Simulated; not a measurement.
**WSi2: 5 runs along one coordinate**

System: WSi2 (P4mm, 12 atoms in the cell).
Method: DFT PBE, scalar-relativistic, plane waves, PAW, no spin polarisation.

The 5 runs differ only in the geometry, by a shift of atoms along one path in a fixed cell. The shift s is measured from run 3: W9 moves along the Cartesian direction (0.00, 0.00, −1.00). The structure derives from an entry of the Crystallography Open Database.

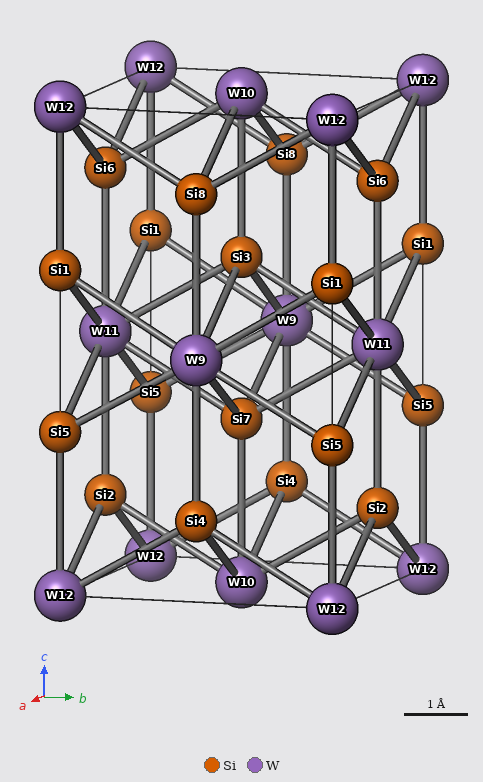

Figure 1. The structure of run 3 (ball-and-stick view of the cell of the calculation, seen slightly off an axis; atoms are numbered from 1 in the order of the input).

**Input of run 3**
```yaml
crystal:
  lattice:
    - [3.2289953136, -3.2289953136, 0.0]
    - [-3.2289953136, -3.2289953136, 0.0]
    - [0.0, 0.0, -7.866827819]
  atoms:
    - { symbol: Si, position: [0.0, 0.0, 0.6654255941] }
    - { symbol: Si, position: [0.5, 0.0, 0.1654255941] }
    - { symbol: Si, position: [0.5, 0.5, 0.6654255941] }
    - { symbol: Si, position: [0.0, 0.5, 0.1654255941] }
    - { symbol: Si, position: [0.0, 0.0, 0.3345744059] }
    - { symbol: Si, position: [0.5, 0.0, 0.8345744059] }
    - { symbol: Si, position: [0.5, 0.5, 0.3345744059] }
    - { symbol: Si, position: [0.0, 0.5, 0.8345744059] }
    - { symbol: W, position: [0.0, 0.5, 0.4949153584] }
    - { symbol: W, position: [0.5, 0.5, 0.0] }
    - { symbol: W, position: [0.5, 1.0, 0.5] }
    - { symbol: W, position: [0.0, 1.0, 0.0] }
basis:
  ecutwfc: 420
kpoints:
  mp_grid: { grid: [10, 10, 6] }
hamiltonian:
  xc: pbe
scf:
  occupations: { method: gaussian, width: 0.15 }
output:
  forces: true
  stress: true
  eigenvalues: true
```

Command:
```bash
dft run input.yaml --threads 1 --pin off --max-ram 2560MiB --backend cpu --events-out ev --progress --plain --runs-dir out
```

Lattice vectors (Å) and fractional positions of run 3:
```
   3.228995   -3.228995    0.000000
  -3.228995   -3.228995    0.000000
   0.000000    0.000000   -7.866828
Si  0.000000  0.000000  0.665426
Si  0.500000  0.000000  0.165426
Si  0.500000  0.500000  0.665426
Si -0.000000  0.500000  0.165426
Si  0.000000  0.000000  0.334574
Si  0.500000  0.000000  0.834574
Si  0.500000  0.500000  0.334574
Si -0.000000  0.500000  0.834574
W  -0.000000  0.500000  0.494915
W   0.500000  0.500000  0.000000
W   0.500000  1.000000  0.500000
W  -0.000000  1.000000  0.000000
```

Run 4 differs from it as follows:
```diff
-    - { symbol: W, position: [0.0, 0.5, 0.4949153584] }
+    - { symbol: W, position: [0.0, 0.5, 0.5025423208] }
```

**Results, with one run withheld**

```csv
run,shift s of W9 (Å),"free energy per atom, from the lowest run given (meV)",pressure (GPa),force along the path (eV/Å)
1,−0.0500,5.05,0.32,1.685
2,−0.0400,3.72,0.26,1.494
3,0.0000,0.00,0.11,0.742
4,0.0600,?,?,?
5,0.1000,1.55,0.17,−1.116
```

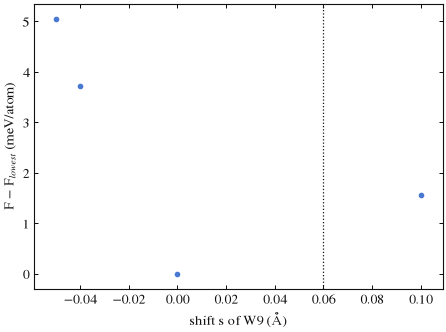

Figure 2. Free energy per atom of the runs given; the dotted line marks run 4.

Estimate the energy of run 4 from the others.

A quadratic polynomial in the coordinate, fitted to the 4 runs given, misses them by at most 0.01 meV per atom. With x = s − 0.0025, it reads F = −0.15206 − 58.243 x + 776.43 x² (meV per atom). At run 4 it gives −0.93 meV per atom, and the run itself gives −0.93. The slope of the fit gives a force −dF/ds of −0.373 eV/Å along the path (summed over the atoms that move), and the printed forces give −0.371 eV/Å. The fit has its minimum at s = 0.0400 Å.

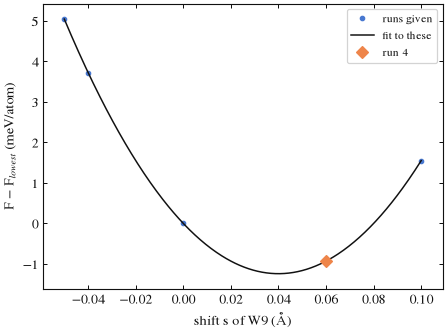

Figure 3. The fit and the withheld run.

**Output, shortened to warnings, some set-up lines, iterations and results (run 4)**
```
Basis set: ecut = 420 eV, 3187 PW (Γ), exchange–correlation on 64×64×108 points (8 copies of the dense FFT grid, shifted against one another)
Symmetry: 8 space group operations
k-points: 84 of 600 (time reversal used)
Initial density: superposition of atomic densities (neutral atoms: chi_scale 0, normalization atom), corrected by the library's trained network
[...]
SCF iter   1: F=—  HF=-46629.840482 eV  |F-HF|=—  |Δ(HF+E_count)|=         —  Δρ=3.42e-3  dr2=8.06e-3  ethr=1.77e-3  ⟨swp⟩=7.0  Hψ=20340  notcnv=0
SCF iter   2: F=—  HF=-46629.840845 eV  |F-HF|=—  |Δ(HF+E_count)|=   3.63e-4  Δρ=1.95e-3  dr2=3.24e-3  ethr=9.16e-6  ⟨swp⟩=2.0  Hψ=8944  notcnv=0  defer=1
SCF iter   3: F=—  HF=-46629.841425 eV  |F-HF|=—  |Δ(HF+E_count)|=   5.80e-4  Δρ=4.35e-4  dr2=4.18e-4  ethr=3.68e-6  ⟨swp⟩=2.0  Hψ=6154  notcnv=0  defer=1
SCF iter   4: F=—  HF=-46629.841350 eV  |F-HF|=—  |Δ(HF+E_count)|=   7.48e-5  Δρ=1.43e-4  dr2=4.08e-5  ethr=4.75e-7  ⟨swp⟩=2.1  Hψ=6201  notcnv=0  defer=1
SCF iter   5: F=—  HF=-46629.841097 eV  |F-HF|=—  |Δ(HF+E_count)|=   2.53e-4  Δρ=2.97e-5  dr2=2.67e-6  ethr=4.64e-8  ⟨swp⟩=2.1  Hψ=6538  notcnv=0  defer=1
SCF iter   6: F=—  HF=-46629.841097 eV  |F-HF|=—  |Δ(HF+E_count)|=   3.95e-7  Δρ=1.02e-5  dr2=3.48e-7  ethr=3.03e-9  ⟨swp⟩=2.2  Hψ=5821  notcnv=0  defer=1
SCF iter   7: F=-46629.841097 eV  HF=-46629.841097 eV  |F-HF|=4.01e-8  |Δ(HF+E_count)|=   6.49e-8  Δρ=3.55e-6  dr2=4.60e-8  ethr=1.14e-10  ⟨swp⟩=9.8  Hψ=19051  notcnv=0
SCF 1 converged in 7 iterations: F = -46629.841097 eV  dr2 = 4.60e-8
SCF converged after 7 iterations
Free energy (F): -46629.841097 eV
Harris-Foulkes:  -46629.841097 eV  (|F-HF|=4.01e-8)
Internal energy: -46629.825555 eV  (E = F + TS)
E sigma→0 (E₀):  -46629.833326 eV
Entropy (-TS):   -0.015542 eV (-1.295 meV/atom)
Fermi energy:    16.505271 eV
--- Per-component energies (eV) ---
  E_band       = -342.380593
  E_kinetic    = 2160.630669
  E_local      = -3823.806966  (includes V_loc(G=0)·N_el)
  E_nonlocal   = 202.005723
  E_hartree    = 1496.534044
  E_xc         = -1526.088346
  E_vxc        = -1352.237594  (∫ρ·V_xc dr)
  E_paw        = -38353.003144  (= ΣΔE_a)
  E_vpaw       = -522.052820  (= ΣTr[D̂ρ^β])
  E_aug_tail   = -0.000279  (compensation charges beyond the density's cutoff)
  E_ewald      = -6786.097256
  E_smearing   = -0.015542  (= −TS)
  E_closure    = 0.000000  (closes the sum)
  Σ components = -46629.841097   (vs F -46629.841097, Δ=0.00e0)
--- Forces (eV/Å), atoms counted from 1 ---
  atom   1  Si     0.00000000    -0.00000000    -0.05802545
  atom   2  Si     0.00000000     0.00000000    -0.01260549
  atom   3  Si     0.00000000     0.00000000    -0.05802545
  atom   4  Si     0.00000000    -0.00000000    -0.04735858
  atom   5  Si    -0.00000000     0.00000000    -0.03594101
  atom   6  Si    -0.00000000     0.00000000     0.00510068
  atom   7  Si    -0.00000000     0.00000000    -0.03594101
  atom   8  Si    -0.00000000     0.00000000    -0.03574997
  atom   9  W     -0.00000000     0.00000000     0.37054461
  atom  10  W     -0.00000000     0.00000000    -0.05992883
  atom  11  W      0.00000000     0.00000000     0.02785716
  atom  12  W      0.00000000    -0.00000000    -0.05992883
  max |Σ_I F_I| component: 2.16e-6 eV/Å
--- Stress (GPa, compression-positive) ---
        0.016273      -0.000000      -0.000000
       -0.000000       0.016273       0.000000
        0.000000       0.000000       0.164766
  P = ⅓ Tr σ = 0.0658 GPa (0.658 kbar)
```

Notes: Spin–orbit coupling is left out, which matters for W.

Time and hardware: 5 timed runs behind this (PBE single point; inputs of 12 atoms) took 33 to 36 s of wall time each (median 34 s), on one thread of Intel Xeon 6975P-C (Granite Rapids). The hosts were shared, so the times are rough. The program was a development build.
